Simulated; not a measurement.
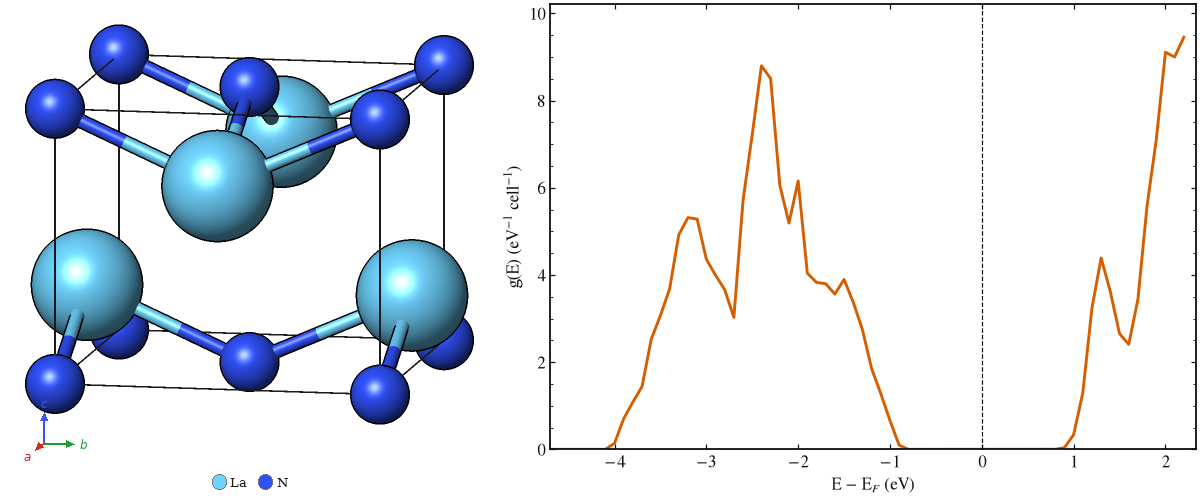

Density of states, beside the structure. Energies are counted from the Fermi level.

Structure: LaN, space group P4/nmm, 4 atoms in the cell; a = 4.458 Å, c = 3.756 Å (tetragonal axes).

Method: PBEsol, all-electron LAPW, no spin polarisation, no spin-orbit coupling, 6×6×7 k mesh in the self-consistent step.

### Metal or insulator, going by the density of states?

There is a gap; over the k points computed it is 1.63 eV.

### Where is the tallest peak of the filled states in the window?

Within the window shown, the tallest peak of the filled states lies 1.6 eV under the valence-band top, at about 8.8 states per eV and cell.

The density of states comes from the program's own step for it, whose mesh and broadening can differ from those of the self-consistent step. An odd mesh through Γ misses points on the zone boundary, where band edges often lie. Spin-orbit coupling is left out, which matters for La. Semilocal functionals put the empty 4f levels of La too low. LDA, GGA and most meta-GGA functionals understate gaps. The cell is at −4 GPa in this functional. The usual form of LaN is rocksalt.

The run behind this (4 atoms in its input) took 11 s of wall time on 4 threads of Intel Xeon Platinum 8259CL (Skylake/Cascade Lake). The command was `dft run input.yaml --threads 4 --pin off --max-ram 12288MiB --backend cpu --events-out ev --progress --plain --runs-dir out`. The host was shared, and the program was a development build.
